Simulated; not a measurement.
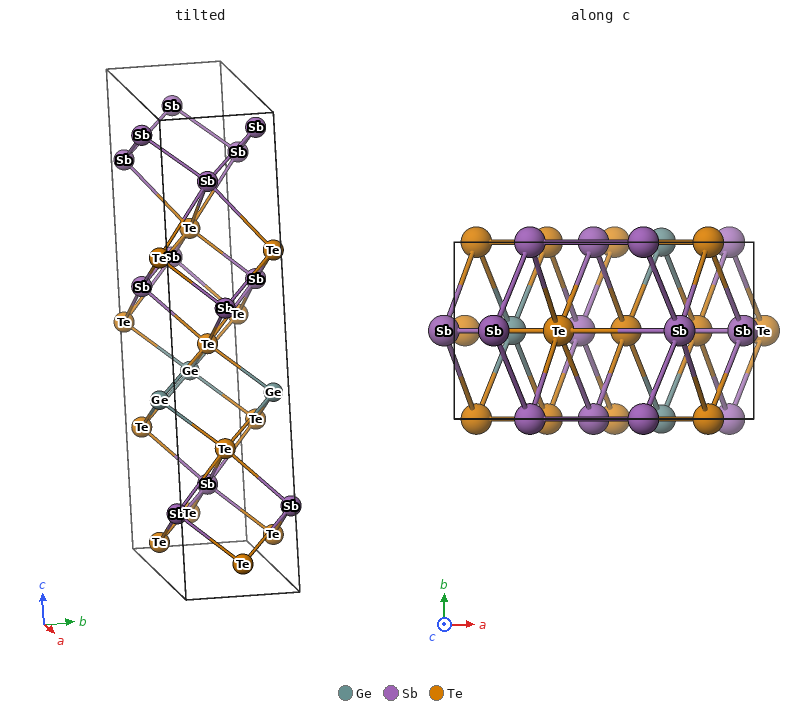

The figure gives a ball-and-stick picture of the atoms, viewed slightly off an axis and along the c axis. Atoms at the boundary of the conventional unit cell (the box) are drawn once for each face, edge or corner they touch.

Q: Which compound is drawn?

A: GeSb₄Te₄. The cell holds 2 Ge, 8 Sb, 8 Te, counting shared atoms by their share.

Q: Give the crystal system and centring.

A: Base-centred monoclinic.

Q: What is the Hermann-Mauguin symbol of the space group?

A: Cm (No. 8).

The cell started as a structure listed in the Materials Project. The cell was then strained or its atoms displaced on purpose. A calculation with the program used it as input.

At this level of theory the cell isn't at rest (force components up to 1.9 eV/Å), so its distances can differ from those at equilibrium, the more so the softer the solid.

Run time: the PBEsol single point behind this (9 atoms in its input) took 97 s (wall time) on 2 threads of Intel Xeon Platinum 8488C (Sapphire Rapids), with a peak memory of 1.7 GiB. The host was shared with other jobs. The program was a development build.
